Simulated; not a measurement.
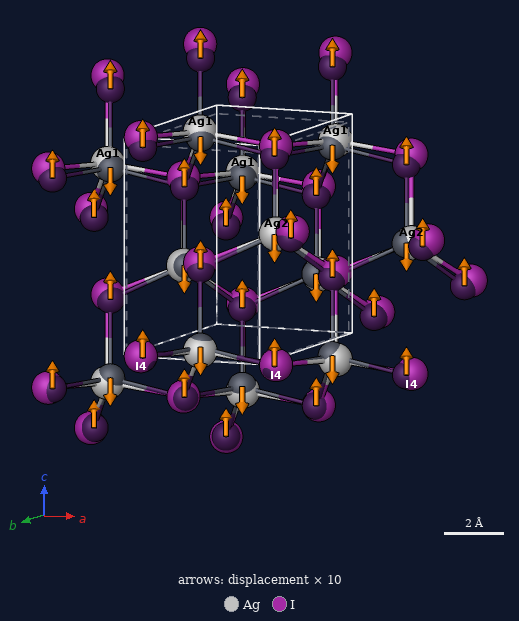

A symmetric starting cell of AgI, drawn pale, and a changed version of it, drawn solid. The orange arrows show how the atoms are displaced (without the part that the change of the cell carries along), magnified 10 times. Besides, the cell is strained by +4.1 % along c and +2.6 % across it (volume +9.5 %). A ball-and-stick model of the cell of the calculation, repeated 2 × 2 × 1 with one cell outlined, seen from a free direction.

The calculation used DFT PBE, scalar-relativistic, plane waves, PAW. Set-up: plane-wave cutoff 420 eV; k-point mesh 9 × 9 × 4; occupations gaussian; smearing width 0.02 eV; no spin polarisation.

Describe the displacements and the computed response.

Answer. Atoms are displaced by 0.10 Å relative to the cell. No relaxation follows. The starting cell wasn't computed here and needn't be at equilibrium, so the pressure needn't be due to the change alone. Among the bonded contacts that change: Ag–I 2.809 → 2.819 to 3.139 Å. The space group stays P6_3mc (No. 186). The pressure is −0.1 GPa (not all of it need come from the change, since the unchanged cell can be under pressure at this level too). The principal stresses (compression positive) are −1.2 GPa along c and 0.4 GPa across it. The largest forces, 0.19 eV/Å, act on Ag and I. The forces point straight back along the displacements (cosine −1.00).

The PBE single point behind this (4 atoms in its input) took 21 s of wall time on one thread (processor not recorded). The program was a development build.
